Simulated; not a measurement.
**Geometry relaxation of SnO2 (part 2 of 2)**

Continued. System: SnO2 (P6₃/mmc, 6 atoms in the cell). Method: DFT r2SCAN, scalar-relativistic, plane waves, PAW, no spin polarisation; cutoff 500 eV, 12×12×2 k-mesh, Gaussian smearing of 0.02 eV. The structure derives from a Materials Project entry.

Geometry of the input (Å; fractional positions):
```
3.1839  0.0000  0.0000
-1.5919  2.7573  0.0000
0.0000  0.0000  10.8773
Sn 0.0000  0.0000  0.5000
Sn 0.0000  0.0000  0.0000
O  0.6667  0.3333  0.4085
O  0.6667  0.3333  0.0915
O  0.3333  0.6667  0.5915
O  0.3333  0.6667  0.9085
```

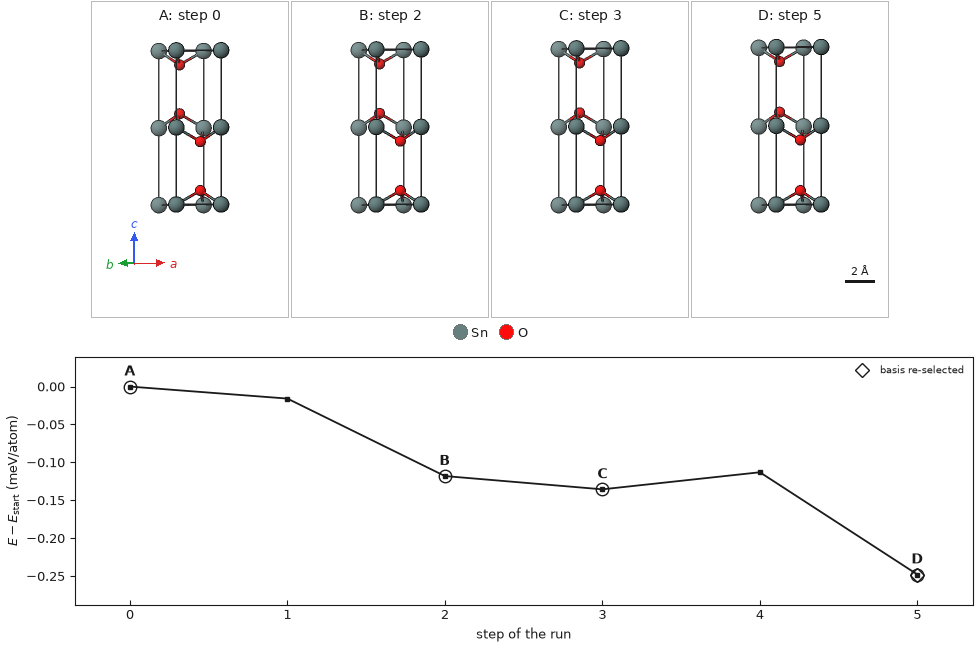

*Frames of the relaxation (ball-and-stick view of the cell of the calculation, seen at an oblique angle) above the curves, on which the letters mark them (the first geometry is step 0 here and step 1 in the log).*

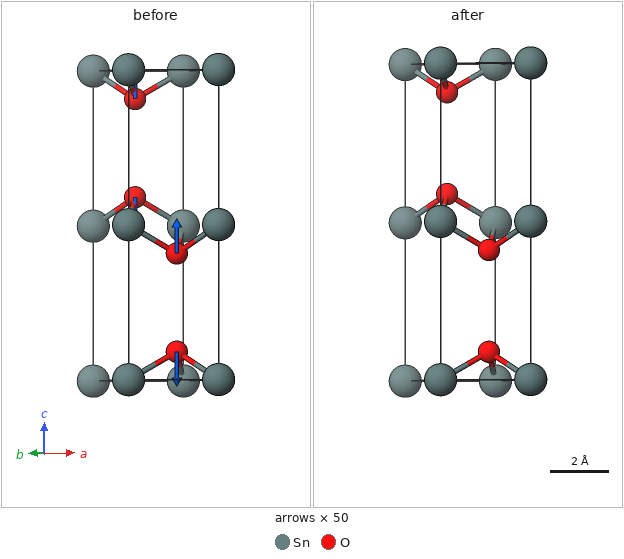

*Before (left) and after (right) the relaxation, at one scale (ball-and-stick view of the cell of the calculation, seen at an oblique angle). The blue arrows give the displacements (without the part carried along by the change of the cell), magnified 50 times.*

The energy falls by 0.1 meV per atom in 4 geometry steps. The largest force component goes from 0.027 to 0.00092 eV/Å. Pressure: 0.26 GPa at the start and 0.01 GPa at the end. The largest moves relative to the cell, 0.025 Å, are those of O3, O4, O5 and O6. Sn stays in place. The volume changes by +2.4 %, with a = b 3.184 → 3.189 Å (+0.1 %), c 10.877 → 11.109 Å (+2.1 %). The space group stays P6_3/mmc (No. 194). A last SCF at the same geometry on a re-selected plane-wave basis shifts the energy by −0.1 meV per atom. (Atoms are counted from 1 in the order of the input.)

```
basis re-selected at this cell: Δ(F+E_penalty+E_count) = -8.098e-4 eV, ΔP = -0.001 GPa vs the last step (what re-selecting the basis moved, of the pressure what is left beyond the Pulay correction that the steps carried, after the strain that the cell walked since its last selection, with what the two solves' SCF thresholds leave and, on support functions, any second-order correction that the steps lacked; it is no measure of the basis error at this ecutwfc). The dense FFT grid was sized anew with the basis: this SCF ran on 24×24×90 points, the steps before it on 24×24×80, so part of this shift can come from that change (see relax.cell in the input reference). This SCF's stress stands 1.29e-2 GPa from its target on what of the cell is left free (relax.cell.stress_tol is 5.00e-2 GPa) and its largest allowed force component is 9.15e-4 eV/Å (relax.f_tol is 5.00e-3 eV/Å): within both
SCF converged after 7 iterations
Free energy (F): -14351.009915 eV
Harris-Foulkes:  -14351.009915 eV  (|F-HF|=1.46e-11)
Internal energy: -14351.009915 eV  (E = F + TS)
E sigma→0 (E₀):  -14351.009915 eV
Fermi energy:    5.508420 eV
--- Per-component energies (eV) ---
  E_band       = -392.460280
  E_kinetic    = 1083.026060
  E_local      = -5313.758621  (includes V_loc(G=0)·N_el)
  E_nonlocal   = 130.334002
  E_hartree    = 2601.969748
  E_xc         = -1036.197282
  E_vxc        = -624.192156  (∫ρ·V_xc dr)
  E_paw        = -8982.516668  (= ΣΔE_a)
  E_vpaw       = -912.116136  (= ΣTr[D̂ρ^β])
  E_aug_tail   = 0.004057  (compensation charges beyond the density's cutoff)
  E_vtau       = 40.302751  (kinetic-family band-sum trace: ∫τ·v_τ [+ j·A + Jᵃ·Aᵃ] dr)
  E_ewald      = -2835.214088
  E_core_change = 1.342876  (= ΣΔE_core)
  E_smearing   = -0.000000  (= −TS)
  E_closure    = -0.000000  (closes the sum)
  Σ components = -14351.009915   (vs F -14351.009915, Δ=0.00e0)
--- Forces (eV/Å), atoms counted from 1 ---
  atom   1  Sn     0.00000000     0.00000000     0.00000000
  atom   2  Sn     0.00000000    -0.00000000     0.00000000
  atom   3  O     -0.00000000     0.00000000    -0.00091513
  atom   4  O      0.00000000     0.00000000     0.00091513
  atom   5  O      0.00000000    -0.00000000     0.00091513
  atom   6  O      0.00000000    -0.00000000    -0.00091513
  max |Σ_I F_I| component: 3.70e-17 eV/Å
--- Stress (GPa, compression-positive) ---
        0.011543      -0.000000      -0.000000
        0.000000       0.011543       0.000000
       -0.000000       0.000000       0.012882
  P = ⅓ Tr σ = 0.0120 GPa (0.120 kbar)
--- Band table (eV; the first three rows and the last of 38) ---
  k-point 0: bands = ["-16.6369", "-16.6356", "-16.2749", "-16.2749", "-16.2748", "-16.2748", "-16.0400", "-16.0400", "-16.0400", "-16.0400", "-14.8720", "-14.8573", "-13.2724", "-13.2475", "0.3469", "0.5481", "2.6759", "2.6759", "2.6886", "2.6886", "3.0274", "3.1678", "3.1678", "3.1808", "3.1808", "3.4823", "7.0202", "7.6427", "10.4051", "10.7807", "14.4868", "14.5003"]
  k-point 1: bands = ["-16.6363", "-16.6363", "-16.2748", "-16.2748", "-16.2748", "-16.2748", "-16.0400", "-16.0400", "-16.0400", "-16.0400", "-14.8647", "-14.8647", "-13.2599", "-13.2599", "0.4421", "0.4421", "2.6822", "2.6822", "2.6822", "2.6822", "3.1744", "3.1744", "3.1744", "3.1744", "3.2513", "3.2513", "7.3273", "7.3273", "10.6036", "10.6036", "14.5002", "14.5002"]
  k-point 2: bands = ["-16.5968", "-16.5956", "-16.3571", "-16.3567", "-16.2579", "-16.2579", "-16.0607", "-16.0606", "-16.0410", "-16.0410", "-14.8361", "-14.8214", "-13.1286", "-13.1043", "0.2266", "0.3860", "2.2562", "2.3449", "2.4758", "2.4884", "2.8185", "2.9869", "3.2636", "3.2776", "3.3666", "3.6568", "7.4191", "7.9774", "10.6414", "11.0598", "14.3363", "14.6332"]
  k-point 37: bands = ["-16.8942", "-16.8942", "-16.8925", "-16.8925", "-16.0717", "-16.0717", "-16.0717", "-16.0717", "-16.0365", "-16.0365", "-12.4904", "-12.4904", "-12.4770", "-12.4770", "-2.4912", "-2.4912", "0.2471", "0.2471", "0.2667", "0.2667", "1.2813", "1.2813", "3.6777", "3.6777", "3.8253", "3.8253", "11.3444", "11.3444", "14.6813", "14.6813", "15.4554", "15.4554"]
--- Relaxed structure (5 steps of the walk, 5 accepted, 1 SCFs on fresh bases) ---
  F+E_penalty+E_count = -14351.00991545 eV   max|allowed force component| = 9.151e-4 eV/Å   (the final SCF, on the basis selected at the relaxed cell)
  cell:  # Å, volume = 97.8199 Å³
    - [3.1886189771619398, 0.0, 0.0]
    - [-1.5943094885809699, 2.7614250372113927, 0.0]
    - [0.0, 0.0, 11.109415792166967]
  atoms:
    - { symbol: Sn, position: [1.9009332079400752e-34, -9.701053454019397e-35, 0.5] }
    - { symbol: Sn, position: [1.9009332079400752e-34, -9.701053454019397e-35, 1.0328505022848472e-35] }
    - { symbol: O, position: [0.6666666666666666, 0.33333333333333337, 0.4107672638381593] }
    - { symbol: O, position: [0.6666666666666666, 0.33333333333333337, 0.08923273616184078] }
    - { symbol: O, position: [0.33333333333333337, 0.6666666666666667, 0.5892327361618408] }
    - { symbol: O, position: [0.33333333333333337, 0.6666666666666667, 0.9107672638381594] }
```

Trajectory as extended XYZ (Å, eV, eV/Å), 6 frames, from step=1 to step=6:
```
6
Lattice="3.1839 0.0000 0.0000 -1.5919 2.7573 0.0000 0.0000 0.0000 10.8773" Properties=species:S:1:pos:R:3:forces:R:3 step=1 energy=-14351.00843 pressure_GPa=0.26
Sn    0.0000    0.0000    5.4386    0.0000   0.0000   0.0000
Sn    0.0000    0.0000    0.0000    0.0000   0.0000   0.0000
O     1.5919    0.9191    4.4436    0.0000   0.0000   0.0270
O     1.5919    0.9191    0.9950    0.0000   0.0000  -0.0270
O     0.0000    1.8382    6.4336    0.0000   0.0000  -0.0270
O     0.0000    1.8382    9.8823    0.0000   0.0000   0.0270
6
Lattice="3.1928 0.0000 0.0000 -1.5964 2.7651 0.0000 0.0000 0.0000 10.9234" Properties=species:S:1:pos:R:3:forces:R:3 step=2 energy=-14351.00852 pressure_GPa=-0.07
Sn    0.0000    0.0000    5.4617    0.0000   0.0000   0.0000
Sn    0.0000    0.0000    0.0000    0.0000   0.0000   0.0000
O     1.5964    0.9217    4.4747    0.0000   0.0000  -0.0337
O     1.5964    0.9217    0.9870    0.0000   0.0000   0.0337
O     0.0000    1.8434    6.4487    0.0000   0.0000   0.0337
O     0.0000    1.8434    9.9363    0.0000   0.0000  -0.0337
6
Lattice="3.1892 0.0000 0.0000 -1.5946 2.7619 0.0000 0.0000 0.0000 10.9434" Properties=species:S:1:pos:R:3:forces:R:3 step=3 energy=-14351.00914 pressure_GPa=0.03
Sn    0.0000    0.0000    5.4717    0.0000   0.0000   0.0000
Sn    0.0000    0.0000    0.0000    0.0000   0.0000   0.0000
O     1.5946    0.9206    4.4812    0.0000   0.0000  -0.0059
O     1.5946    0.9206    0.9905    0.0000   0.0000   0.0059
O     0.0000    1.8413    6.4623    0.0000   0.0000   0.0059
O     0.0000    1.8413    9.9529    0.0000   0.0000  -0.0059
6
Lattice="3.1887 0.0000 0.0000 -1.5943 2.7615 0.0000 0.0000 0.0000 11.0145" Properties=species:S:1:pos:R:3:forces:R:3 step=4 energy=-14351.00924 pressure_GPa=0.03
Sn    0.0000    0.0000    5.5072    0.0000   0.0000   0.0000
Sn    0.0000    0.0000    0.0000    0.0000   0.0000   0.0000
O     1.5943    0.9205    4.5161    0.0000   0.0000  -0.0011
O     1.5943    0.9205    0.9912    0.0000   0.0000   0.0011
O     0.0000    1.8410    6.4984    0.0000   0.0000   0.0011
O     0.0000    1.8410   10.0233    0.0000   0.0000  -0.0011
6
Lattice="3.1886 0.0000 0.0000 -1.5943 2.7614 0.0000 0.0000 0.0000 11.1094" Properties=species:S:1:pos:R:3:forces:R:3 step=5 energy=-14351.00911 pressure_GPa=0.01
Sn    0.0000    0.0000    5.5547    0.0000   0.0000   0.0000
Sn    0.0000    0.0000    0.0000    0.0000   0.0000   0.0000
O     1.5943    0.9205    4.5634    0.0000   0.0000  -0.0011
O     1.5943    0.9205    0.9913    0.0000   0.0000   0.0011
O     0.0000    1.8410    6.5460    0.0000   0.0000   0.0011
O     0.0000    1.8410   10.1181    0.0000   0.0000  -0.0011
6
Lattice="3.1886 0.0000 0.0000 -1.5943 2.7614 0.0000 0.0000 0.0000 11.1094" Properties=species:S:1:pos:R:3:forces:R:3 step=6 energy=-14351.00992 pressure_GPa=0.01
Sn    0.0000    0.0000    5.5547    0.0000   0.0000   0.0000
Sn    0.0000    0.0000    0.0000    0.0000   0.0000   0.0000
O     1.5943    0.9205    4.5634    0.0000   0.0000  -0.0009
O     1.5943    0.9205    0.9913    0.0000   0.0000   0.0009
O     0.0000    1.8410    6.5460    0.0000   0.0000   0.0009
O     0.0000    1.8410   10.1181    0.0000   0.0000  -0.0009
```

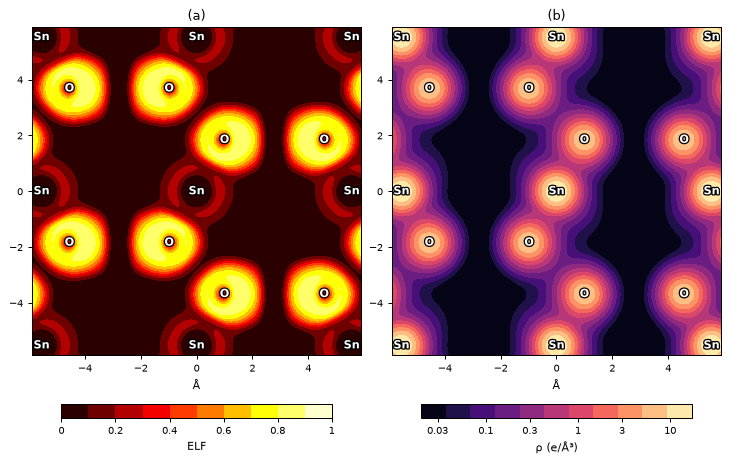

*(a) ELF; (b) valence pseudo-density on the (110) plane of the conventional cell.*

The section cuts through Sn and O sites. Sn–O (2.09 Å): ρ at the midpoint is about 0.63 e/Å³; the ELF is about 0.25 at the midpoint. The density dies away to nearly zero in the voids. The plotted fields are those of the smooth pseudo-waves, so they aren't physical inside the PAW spheres.

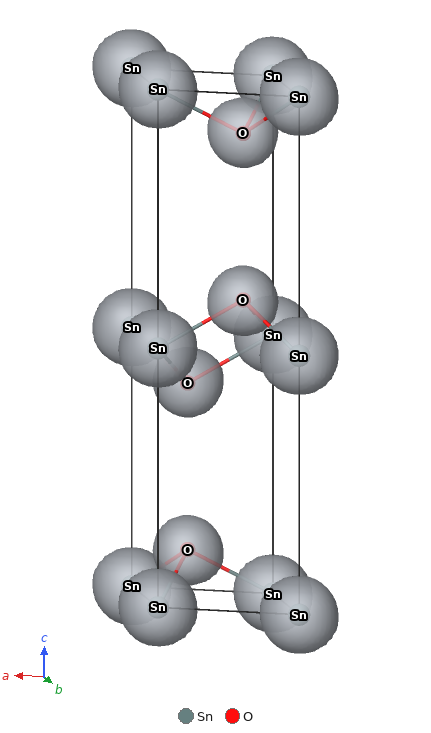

*Isosurface of the valence pseudo-density at 1 e/Å³ (grey), seen at an oblique angle. Sticks mark near contacts. The outline is the cell set on symmetry axes.*

At this value the density breaks into separate islands; it holds about 70 % of the electrons treated as valence (semicore included). It is pinched off along the Sn–O (2.09 Å) contacts. On the grid the lowest density along these lines, outside the cores, is 0.63 e/Å³ (Sn–O, 2.09 Å).

Results in brief:

- outcome: converged
- space group (tolerance 0.01 Å): P6₃/mmc (194)
- electrons treated: 52
- free energy: −14351.0099 eV
- Fermi energy: 5.508 eV
- gap on the k-point mesh: 3.02 eV
- pressure: 0.01 GPa
- final volume: 97.82 Å³
- largest force (length of the vector) at the end: 0.001 eV/Å
- final cell: a = 3.189 Å, b = 3.189 Å, c = 11.109 Å, α = 90.00°, β = 90.00°, γ = 120.00°
- hardware: 1 thread of Arm Neoverse V1, 24 GiB of memory available, shared host
- wall time: 2 min
- peak memory: 0.64 GiB
